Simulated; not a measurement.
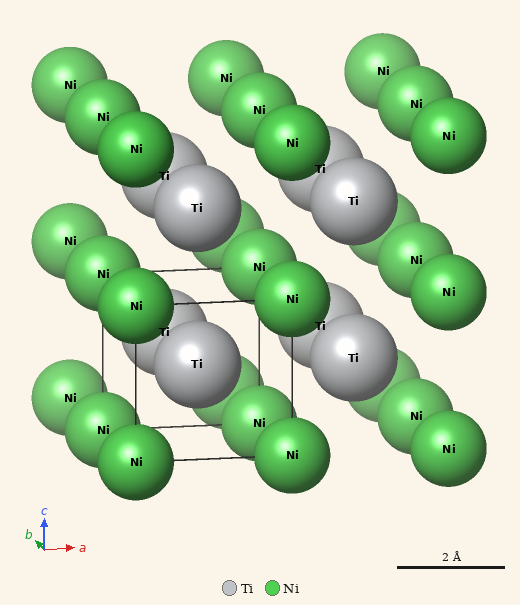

Reference structure: a crystal of TiNi (set up in Pm-3m). Style: spheres-only. Shown: the cell of the calculation, repeated 2 × 2 × 2 with one cell outlined, slightly off an axis.

Computed with DFT, PBE, PAW with the program's default frozen-core files, scalar-relativistic. Set-up: plane-wave cutoff 420 eV; k-point mesh 12 × 12 × 12; occupations fermi dirac; smearing width 0.05 eV; collinear spin.

The variant: All lengths are scaled by +0.7 % (volume +2.0 %), the atoms keeping their fractional coordinates. No relaxation follows.

> What is the effect?

Some distances before and after: Ni–Ti 2.611 → 2.628 Å. The space group stays Pm-3m (No. 221). The energy rises by 3.8 meV per atom. The pressure goes from −0.7 to −3.6 GPa. All forces vanish by symmetry.

Time and hardware: of two timed runs behind this (inputs of 2 atoms), the shorter took 7 s of wall time and the longer 43 s, on one thread (processor not recorded). The program was a development build.
